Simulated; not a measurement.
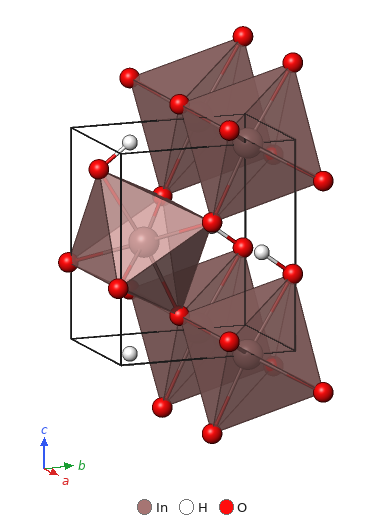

Polyhedral drawing of the structure, looking slightly off an axis. The lines enclose the conventional unit cell; boundary atoms appear with their images. A few atoms beyond the faces are included.

InHO2, space group Pmn2_1 (No. 31), a = 3.294 Å, b = 4.604 Å, c = 5.294 Å, α = 90.00°, β = 90.00°, γ = 90.00°. Origin of the cell: a structure as deposited in the Crystallography Open Database. Earlier steps of the study may have refined or changed the cell and positions. It was run through an electronic-structure code as a DFT input.

This one geometry was computed with an electronic-structure code (DFT, plane waves, PAW) at five levels of theory: PBE0, PBE, PBE with spin-orbit coupling, r2SCAN and HSE06. It was relaxed beforehand with r2SCAN.

Which level gives the highest pressure at this volume, and what does that say about its equilibrium volume?

Answer. Highest: PBE (6.1 GPa) and PBE with spin-orbit coupling (6.1 GPa), which points to the largest equilibrium volume. Lowest, with the smallest volume: PBE0 (-0.9 GPa) and HSE06 (-0.8 GPa). Levels within 0.5 GPa of each other can't be told apart.

How does the band gap change with the level of theory?

Answer. PBE: a gap of 1.99 eV, direct; PBE with spin-orbit coupling: a gap of 1.99 eV, direct; r2SCAN: a gap of 2.54 eV, direct; HSE06: a gap of 3.53 eV, direct; PBE0: a gap of 4.24 eV, direct.

Collect the results in a table.

Answer.
| level | cutoff (eV) | k-mesh of the run's cell | gap (eV) | pressure (GPa) |
| --- | --- | --- | --- | --- |
| PBE0 | 420 | 4×4×4 | 4.24 | -0.9 |
| PBE | 420 | 8×6×6 | 1.99 | 6.1 |
| PBE with spin-orbit coupling | 420 | 8×6×6 | 1.99 | 6.1 |
| r2SCAN | 500 | 8×6×6 | 2.54 | 0.0 |
| HSE06 | 420 | 4×4×4 | 3.53 | -0.8 |

Gaps are taken on the k-mesh, the band path or extra points of each run.

Timing: 5 timed runs behind this (inputs of 8 atoms) took 12 s to 3 min of wall time each (median 1.7 min), on 2 threads of AMD EPYC 7R13 (Zen 3), plus one NVIDIA H100 GPU for 3 of the runs. Of these: PBE band structure, 12 s on 2 threads; r2SCAN single point, 19 s on 2 threads; PBE0 single point, 2.8 min on one NVIDIA H100 GPU, with 2 threads; HSE06 single point, 3 min on one NVIDIA H100 GPU, with 2 threads. This isn't a like-for-like benchmark. The hosts were shared, and the program was a development build.
